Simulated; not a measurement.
Cell and atoms:

```
CELL_PARAMETERS angstrom
5.82769 0.00000 0.00000
0.00000 5.82769 0.00000
0.00000 0.00000 5.82769
ATOMIC_POSITIONS crystal
Ga 0.25000 0.75000 0.75000
Ga 0.25000 0.25000 0.75000
Au 0.00000 0.00000 0.00000
Ga 0.25000 0.25000 0.25000
Ga 0.25000 0.75000 0.25000
Au 0.00000 0.50000 0.50000
Ga 0.75000 0.75000 0.25000
Ga 0.75000 0.25000 0.25000
Au 0.50000 0.00000 0.50000
Ga 0.75000 0.25000 0.75000
Ga 0.75000 0.75000 0.75000
Au 0.50000 0.50000 0.00000
```

### Characterise the structure given above.

The formula is Ga₂Au. The lattice is face-centred cubic and the space group Fm-3m (No. 225). Type of structure: fluorite (CaF₂ type). In the cell are 8 Ga, 4 Au, which makes 4 formula units. Each Ga is bonded to four Au in a tetrahedral arrangement at 2.52 Å. The neighbours of Au are eight Ga in a cubic arrangement at 2.52 Å. The bonds build a three-dimensional framework.

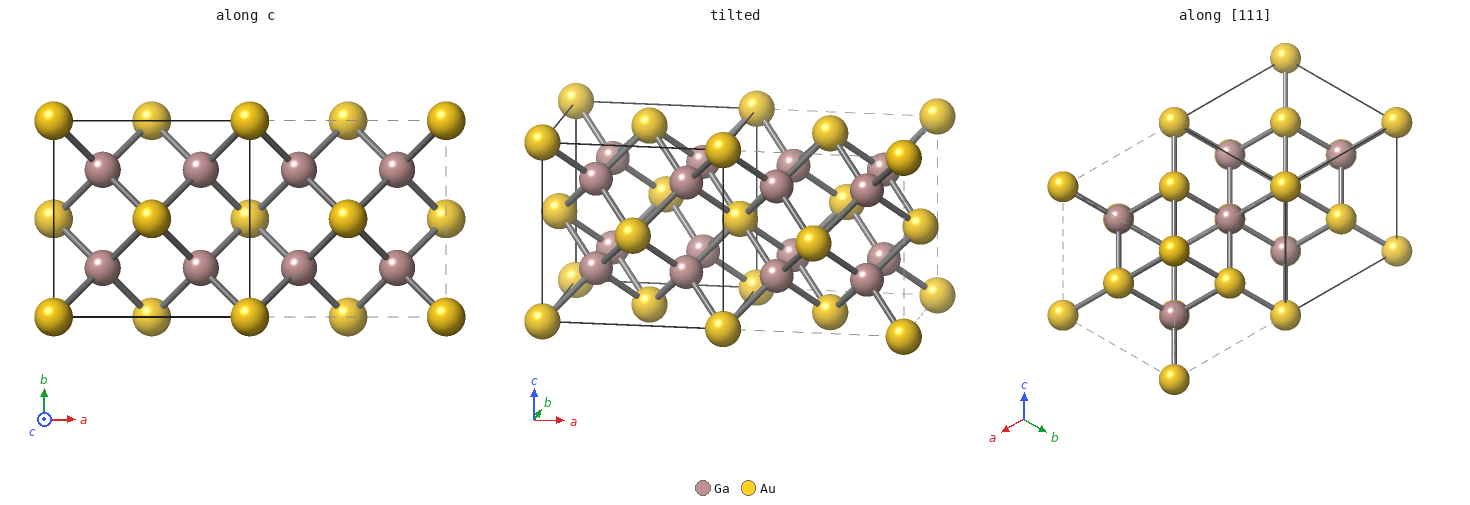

The crystal in a ball-and-stick representation, seen along the c axis, slightly off an axis and along [111]. The drawing covers 2×1×1 cells, and the solid lines enclose one conventional unit cell.

The structure was taken from a structure as deposited in the Crystallography Open Database. The cell was then strained or its atoms displaced on purpose. It was run through an electronic-structure code as a DFT input.

At this level of theory the run's own cell isn't at rest (compressed, at 16 GPa), so its distances can differ from those at equilibrium, the more so the softer the solid.

Run time: the PBEsol single point behind this (3 atoms in its input) took 9.8 s of wall time on one thread (processor not recorded). Launch command: `dft run input.yaml --threads 1 --pin off --max-ram 1331MiB --backend cpu --events-out ev --progress --plain --runs-dir out`. The program was a development build.
